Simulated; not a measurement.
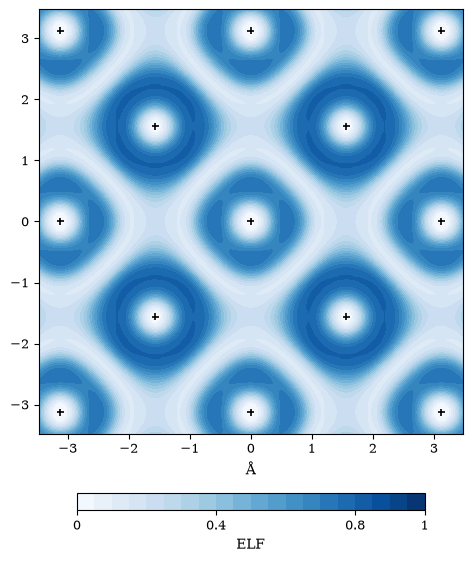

The electron localisation function on a plane through atoms (crosses mark nuclei in the plane).

Theory: DFT PBE, scalar-relativistic, plane waves, PAW.

Candidates:
A. Ta7FeN8 (cell with a defect), a = 6.25 Å, b = 6.25 Å, c = 6.25 Å, α = 60.00°, β = 60.00°, γ = 60.00°. Spin-polarised.
B. TaN, a = 6.25 Å, b = 6.25 Å, c = 6.25 Å, α = 60.00°, β = 60.00°, γ = 60.00°. Space group Fm-3m.

Which candidate gave the map?

Candidate B: TaN on the (011) plane of the calculation cell, which holds Ta and N. Ta–N (2.21 Å): the ELF peaks at about 0.80 in the valence shell of N, 0.7 Å from its nucleus, and is about 0.15 at the midpoint; no localised pair shows between them. Ta–Ta (3.12 Å): the ELF is about 0.20 at the midpoint; no localised pair shows between them.

Wall time of the runs with 16 atoms in the input: PBE single point, 10 s; PBE relaxation, 1.8 min. They ran on 4 threads of Arm Neoverse V1. The times give a sense of scale, and aren't a controlled comparison. The hosts were shared with other jobs. The program was a development build.
